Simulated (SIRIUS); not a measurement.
**Energy of Ag$_{2}$O along an even scaling of the cell**

System: Ag$_{2}$O (6 atoms in the cell).
Method: Kohn-Sham DFT of a periodic cell, PBEsol, dojo-sr-pbesol-0.4.1-standard, no spin polarisation (SIRIUS 7.12.0).

The 7 runs differ only in the geometry, by an even scaling of the cell at fixed fractional positions. The structure derives from an entry of the Crystallography Open Database.

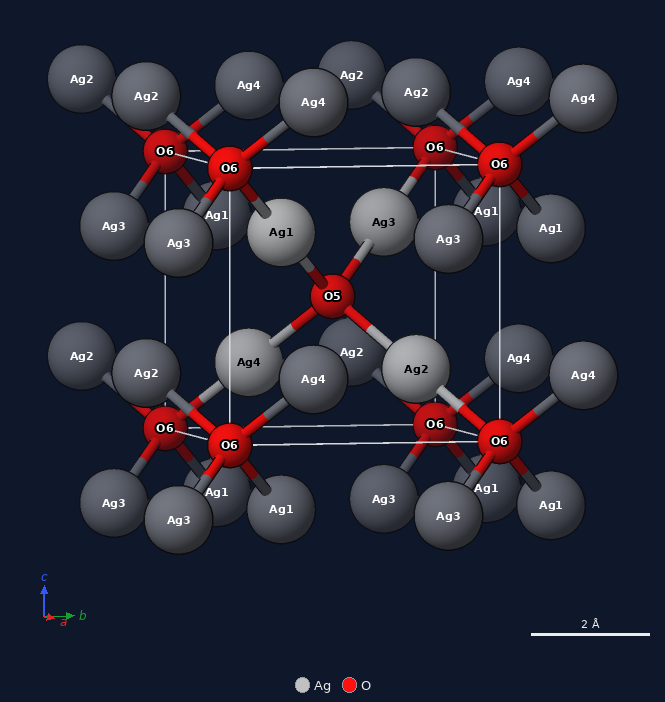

Figure 1. The structure of run 4 (ball-and-stick view of the cell of the calculation, seen at an oblique angle; neighbours outside the cell are drawn fainter; atoms are numbered from 1 in the order of the input). An atom can appear more than once, as a periodic image.

### Input of run 4
```
{
  "control": {
    "processing_unit": "cpu",
    "verbosity": 2,
    "num_bands_to_print": 58,
    "print_forces": true,
    "print_stress": true
  },
  "parameters": {
    "electronic_structure_method": "pseudopotential",
    "xc_functionals": ["XC_GGA_X_PBE_SOL", "XC_GGA_C_PBE_SOL"],
    "gk_cutoff": 9.2,
    "pw_cutoff": 18.4,
    "ngridk": [6, 6, 6],
    "shiftk": [0, 0, 0],
    "smearing": "fermi_dirac",
    "smearing_width": 0.0018374661,
    "num_bands": 58,
    "num_mag_dims": 0,
    "num_dft_iter": 100,
    "energy_tol": 1e-08,
    "density_tol": 1e-06
  },
  "iterative_solver": {
    "type": "davidson",
    "min_tolerance": 1e-10
  },
  "mixer": {
    "type": "anderson",
    "beta": 0.7,
    "max_history": 8
  },
  "settings": {
    "tol_ne": 1e-10,
    "pseudo_grid_cutoff": 6.5
  },
  "unit_cell": {
    "lattice_vectors": [
      [8.915727855984, 0.0, 0.0],
      [0.0, 8.915727855984, 0.0],
      [0.0, 0.0, 8.915727855984]
    ],
    "atom_coordinate_units": "lattice",
    "atom_types": ["Ag", "O"],
    "atom_files": {
      "Ag": "Ag.json",
      "O": "O.json"
    },
    "atoms": {
      "Ag": [
        [0.75, 0.25, 0.75],
        [0.75, 0.75, 0.25],
        [0.25, 0.75, 0.75],
        [0.25, 0.25, 0.25]
      ],
      "O": [
        [0.5, 0.5, 0.5],
        [0.0, 0.0, 0.0]
      ]
    }
  }
}
```

Command:
```bash
upf_to_json Ag.upf
upf_to_json O.upf
OMP_NUM_THREADS=4 sirius.scf --input=sirius.json --output=out.json --task=0
```

Lattice vectors (Å) and fractional positions of run 4:
```
   4.718000    0.000000    0.000000
   0.000000    4.718000    0.000000
   0.000000    0.000000    4.718000
Ag  0.750000  0.250000  0.750000
Ag  0.750000  0.750000  0.250000
Ag  0.250000  0.750000  0.750000
Ag  0.250000  0.250000  0.250000
O   0.500000  0.500000  0.500000
O   0.000000  0.000000  0.000000
```

Run 3 differs from it as follows:
```diff
-      [8.915727855984, 0.0, 0.0],
-      [0.0, 8.915727855984, 0.0],
-      [0.0, 0.0, 8.915727855984]
+      [8.855888953349, 0.0, 0.0],
+      [0.0, 8.855888953349, 0.0],
+      [0.0, 0.0, 8.855888953349]
```

### Results, with one run withheld

| run | volume per atom (Å³) | free energy per atom, from the lowest run given (meV) | pressure (GPa) | gap on the mesh (eV) |
| --- | --- | --- | --- | --- |
| 1 | 16.453 | 15.07 | 5.51 | 0.10 |
| 2 | 16.803 | 5.48 | 3.20 | 0.06 |
| 3 | 17.153 | ? | ? | ? |
| 4 | 17.503 | 0.00 | −0.64 | 0.00 |
| 5 | 17.853 | 3.05 | −2.23 | 0.00 |
| 6 | 18.204 | 9.36 | −3.63 | 0.00 |
| 7 | 18.554 | 18.55 | −4.86 | 0.00 |

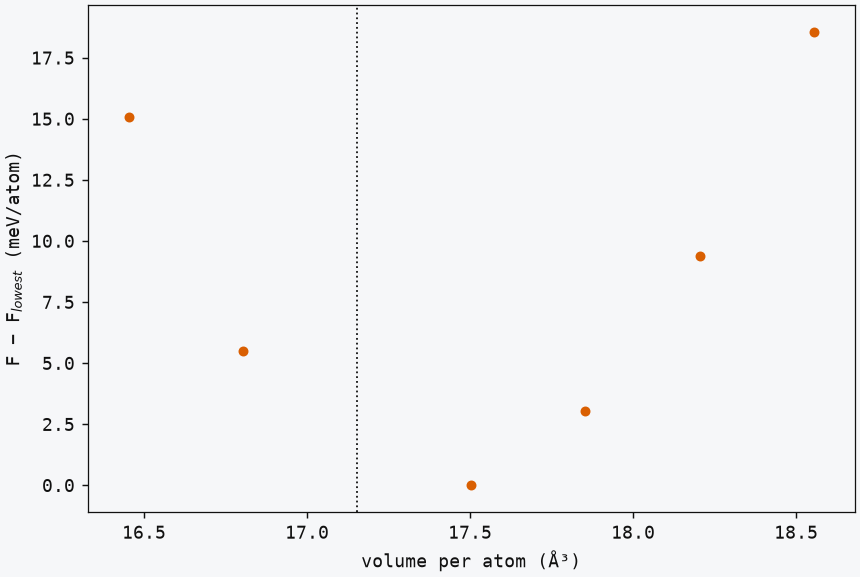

Figure 2. Free energy per atom of the runs given; the dotted line marks run 3.

Estimate the energy of run 3 from the others.

A cubic polynomial in V^(−2/3) (the Birch–Murnaghan form), fitted to the 6 runs given, misses them by at most 0.01 meV per atom. With x = V^(−2/3) − 0.14816 Å⁻², it reads F = 0.13043 − 816.94 x + 4.7597e+05 x² + 2.012e+06 x³ (meV per atom). At run 3 it gives 0.65 meV per atom, and the run itself gives 0.64. The slope of the fit gives a pressure −dF/dV of 1.22 GPa there, and the run prints 1.16 GPa. The two needn't agree exactly: the fit is approximate, and the printed stress carries an error of its own. The fit has its minimum at 17.384 Å³ per atom, where V d²F/dV² gives 87.5 GPa: the bulk modulus at this level, since symmetry fixes the shape and the positions. The gap on the mesh lies between 0.00 eV (run 4) and 0.10 eV (run 1); run 3 has 0.02 eV. These are gaps of this functional on this mesh, which can miss the band edges; they aren't the measured gap.

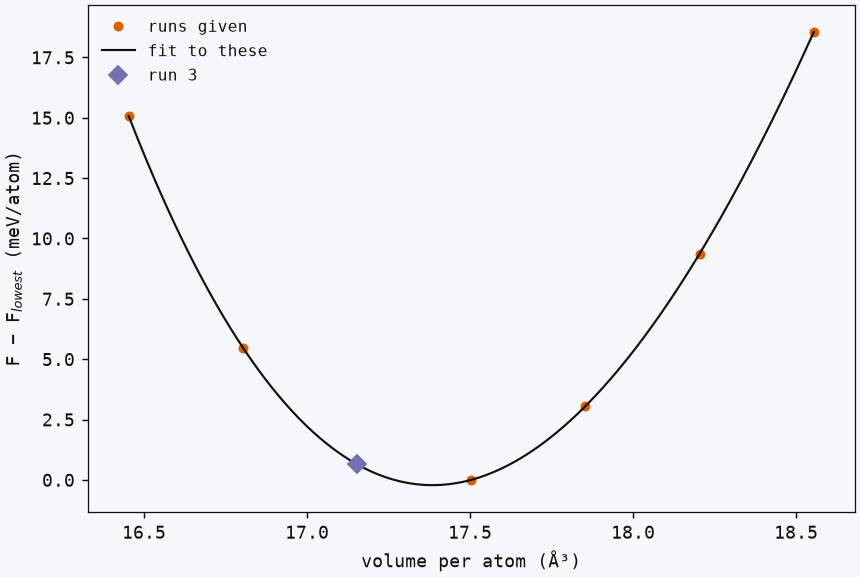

Figure 3. The fit and the withheld run.

### Some lines of the output (run 3)
```
[...]
[find] Efermi                         :       0.41629518
[find] Total energy                   :    -652.40752382 (Ha),   -1304.81504764 (Ry)
[find] Free energy (E-TS)             :    -652.40759077 (Ha),   -1304.81518154 (Ry)
[find] band gap (eV)                  :       0.02161872
[find] Efermi                         :       0.41630398
[find] Total energy                   :    -652.40752383 (Ha),   -1304.81504765 (Ry)
[find] Free energy (E-TS)             :    -652.40759078 (Ha),   -1304.81518155 (Ry)
[find] band gap (eV)                  :       0.02160549
[find] Efermi                         :       0.41629897
[find] Total energy                   :    -652.40752382 (Ha),   -1304.81504765 (Ry)
[find] band gap (eV)                  :       0.02159644
[find] Efermi                         :       0.41629959
[find] band gap (eV)                  :       0.02159511
[find] Efermi                         :       0.41629961
```

Time and hardware: 7 timed runs behind this (PBEsol single point; inputs of 6 atoms) took 50 to 56 s of wall time each (median 53 s), on 4 threads of Intel Xeon 6975P-C (Granite Rapids). The hosts were shared with other jobs, which can slow a run.
